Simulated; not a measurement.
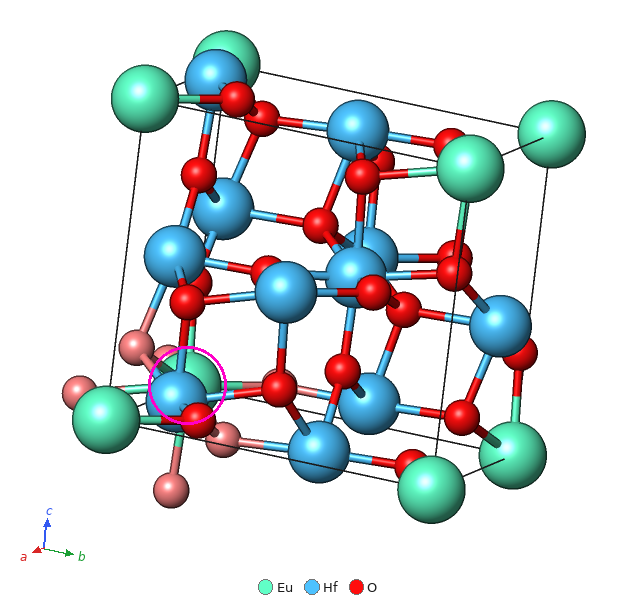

Crystal structure, ball-and-stick style, seen slightly off an axis. Lines trace the edges of the simulation cell. The neighbours of the ringed atom that lie outside the box are added in fainter colours.

Edges and angles: a = 6.78 Å, b = 7.33 Å, c = 7.33 Å, α = 90.57°, β = 116.24°, γ = 116.24°.

The composition is EuHf7O16.

How many neighbours does Hf have, and of what kind?

Answer. Seven O at about 2.0 to 2.3 Å. Some metal-metal contacts may not be counted.

Describe the bonded network.

Answer. The bonds build a three-dimensional framework.

The structure was taken from a structure listed in the Materials Project, repeated into a supercell with a point defect put in. The atoms were relaxed in a fixed cell with the program, DFT PBE+U, scalar-relativistic, plane waves, PAW.

The PBE+U relaxation behind this (24 atoms in its input) needed 2.2 min of wall time on 8 threads of Arm Neoverse V1, with a peak memory of 2.2 GiB. The host was shared, and the program was a development build.
